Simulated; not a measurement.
Ru$_{3}$CO (slab)

```xyz
5
Lattice="2.6895 0.0000 0.0000 -1.3448 2.3292 0.0000 0.0000 0.0000 24.4019" Properties=species:S:1:pos:R:3 pbc="T T T"
Ru    0.0000    1.5528    8.4999
Ru    1.3448    0.7764   10.5592
Ru    0.0000    1.5528   12.6980
C     0.0000    1.5528   14.5838
O     0.0000    1.5528   15.7331
```

Computed without spin polarisation.

All numbers below come from DFT PBEsol, scalar-relativistic, plane waves, PAW.

Predict the valence pseudo-density and electron localisation function between the atoms.

Answer. C–O (1.15 Å): ρ is about 3.9 e/Å³ halfway; the ELF peaks at about 0.85 between the atoms.
Ru–C (1.89 Å): ρ is about 1.2 e/Å³ halfway; the ELF peaks at about 0.90 in the valence shell of C, 0.5 Å from its nucleus, and is about 0.30 at the midpoint.
Ru–Ru (2.69 Å): the density is about 0.4 e/Å³ at the midpoint; the ELF is about 0.30 at the midpoint.

Does the calculation give a band gap?

Answer. It has no gap at the Fermi level at this level of theory.

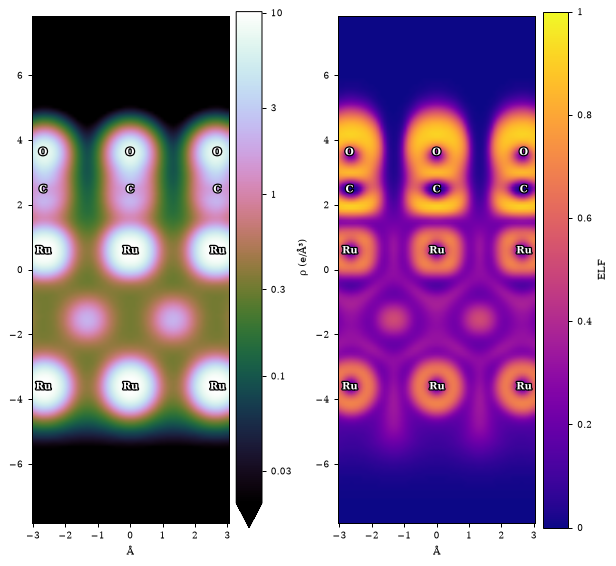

Computed valence pseudo-density and electron localisation function on the (11̄0) plane of the calculation cell, a cut from vacuum to vacuum, in this order. Atoms just off the plane (Ru, 0.8 Å away) can leave unmarked features too.

Timing: the PBEsol relaxation behind this (5 atoms in its input) took 44 s (wall time) on one thread of Intel Xeon Platinum 8488C (Sapphire Rapids), with a peak memory of 0.46 GiB. The command was `dft run input.yaml --threads 1 --pin off --max-ram 2560MiB --backend cpu --events-out ev --progress --plain --runs-dir out`. The host was shared, and the program was a development build.
